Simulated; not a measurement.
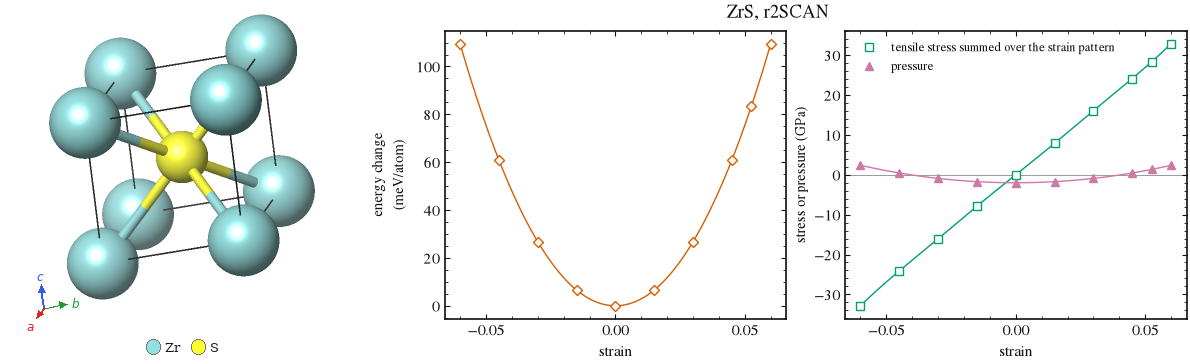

Method: homogeneous strain of a crystal along one Voigt pattern with engineering shear, fractional coordinates fixed, by plane-wave density functional theory with PAW datasets, free energies less that of the undisturbed cell, pressure positive in compression; scalar-relativistic. Level: r2SCAN, no spin polarisation.

- wave cutoff: 500 eV
- k mesh: 16×16×16
- occupations: Gaussian
- smearing width: 0.15 eV
- k shift: (0, 0, 0) (mesh steps)
- start: as given
- strain pattern: (1, -1, 0, 0, 0, 0) (xx yy zz yz xz xy with engineering shear)

Starting cell:
```xyz
2
Lattice="0.0000 2.6250 2.6250 2.6250 0.0000 2.6250 2.6250 2.6250 0.0000" Properties=species:S:1:pos:R:3 pbc="T T T"
Zr    0.0000    0.0000    0.0000
S     2.6250    2.6250    2.6250
```

Figure. Energy change, tensile stress summed over the strain pattern and pressure against strain for ZrS, space group Fm-3m (No. 225). The cell is drawn beside the plot.

The points at strain −0.045, −0.015, 0.03 and 0.06 follow from computed ones by symmetry.

The energy rises on both sides of the starting structure, which is therefore the lowest of these points. The energy change is 110 meV/atom at strain −0.0600 and 110 meV/atom at 0.0600; the lowest computed point is at strain 0.0000 (0 meV/atom). The tensile stress summed over the strain pattern rises from −32.8 GPa at strain −0.0600 to 32.8 GPa at 0.0600, and changes sign near 0.000. The pressure goes from 2.368 GPa at strain −0.0600 to 2.368 GPa at 0.0600, not monotonically, with a low of −2.007 GPa at 0.0000, and changes sign near −0.040 and 0.040.

Keep in mind: reference crystal is not relaxed.

Time and hardware: 6 of the runs behind this (r2SCAN single point; inputs of 2 atoms) took 46 s to 1.8 min of wall time each (median 87 s), on one thread of AMD EPYC (Zen 3) or Intel Xeon at 2.5 GHz (Skylake/Cascade Lake). Launch command: `dft run input.yaml --threads 1 --pin off --max-ram 2560MiB --backend cpu --events-out ev --progress --plain --runs-dir out`. The hosts were shared, and the program was a development build.
